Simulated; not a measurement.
System: Ba₂NCl, space group R-3m (No. 166).

Starting cell:
```yaml
crystal:
  lattice:
    - [2.06613, 1.19288, 7.64794]
    - [-2.06613, 1.19288, 7.64794]
    - [0.00000, -2.38576, 7.64794]
  atoms:
    - { symbol: Ba, position: [0.23146, 0.23146, 0.23146] }
    - { symbol: Ba, position: [0.76854, 0.76854, 0.76854] }
    - { symbol: N, position: [0.50000, 0.50000, 0.50000] }
    - { symbol: Cl, position: [0.00000, 0.00000, 0.00000] }
```

Computed with an electronic-structure code: all atoms of one element of a crystal moved along a line, all else fixed, by plane-wave density functional theory with PAW datasets, free energies less that of the undisturbed cell; scalar-relativistic. Level: LDA, no spin polarisation.

wave cutoff 420 eV; k mesh 9×9×9; occupations Gaussian; smearing width 0.05 eV; k shift (0, 0, 0) (mesh steps); start as given; moved element N; direction (0, 0, 1) (Cartesian unit vector).

Predict the energy change and force along the direction (sum over moved atoms) against displacement. The displacement takes the values −0.100, −0.050, 0.000, 0.075 Å.

The energy rises on both sides of the starting structure, which is therefore the lowest of these points. The energy change is 0.0269 eV/cell at displacement −0.100 Å and 0.0152 eV/cell at 0.075 Å; the lowest computed point is at displacement 0.000 Å (0.0000 eV/cell), and no other minimum shows. The force along the direction (sum over moved atoms) falls from 0.5387 eV/Å at displacement −0.100 Å to −0.4042 eV/Å at 0.075 Å, and changes sign near 0.000 Å.

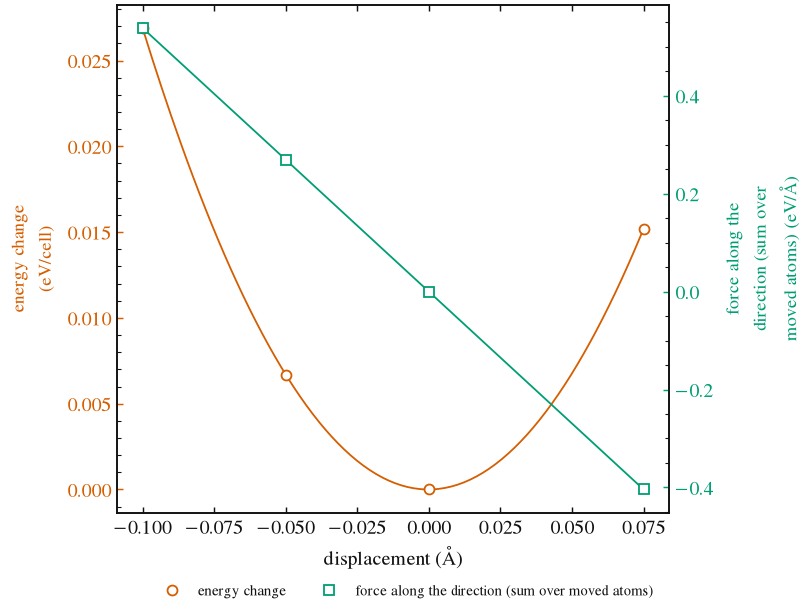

Keep in mind: odd k mesh can miss points on the zone edge; reference crystal is not relaxed.

Cost: 4 of the runs behind this (LDA single point; inputs of 4 atoms) took 11 to 17 s of wall time each, on one thread (processor not recorded). Launch command: `dft run input.yaml --threads 1 --pin off --max-ram 1228MiB --backend cpu --events-out ev --progress --plain --runs-dir out`. The program was a development build.
